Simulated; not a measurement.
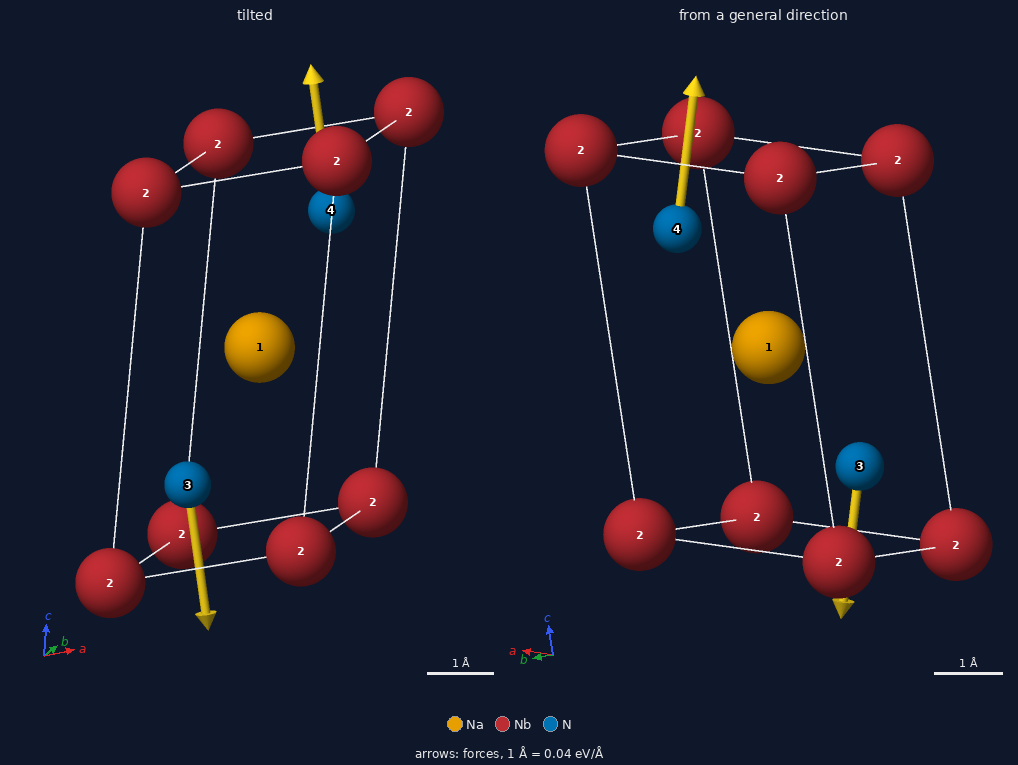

A spheres-only rendering, viewed slightly off an axis and from a general direction. The wireframe shows the cell (the run's own, in a reduced setting). The arrows are the computed forces on the atoms.

System: NaNbN2. All computed values are from DFT LDA, scalar-relativistic, plane waves, PAW. Settings: an energy cutoff of 420 eV, k-points about 0.20 Å⁻¹ apart, Gaussian smearing of 0.05 eV, no spin polarisation.

**Are the atoms in equilibrium?**

No. The atoms still feel forces of up to about 0.08 eV/Å, above a usual threshold of 0.01 to 0.03 eV/Å.

**Which atom carries the strongest force?**

N3 and N4, about 0.08 eV/Å.

Provenance: a structure listed in the Materials Project. The cell was then strained or its atoms displaced on purpose. A calculation with the program used it as input.

Cost: the LDA single point behind this (4 atoms in its input) needed 9.6 s of wall time on one thread (processor not recorded). The program was a development build.
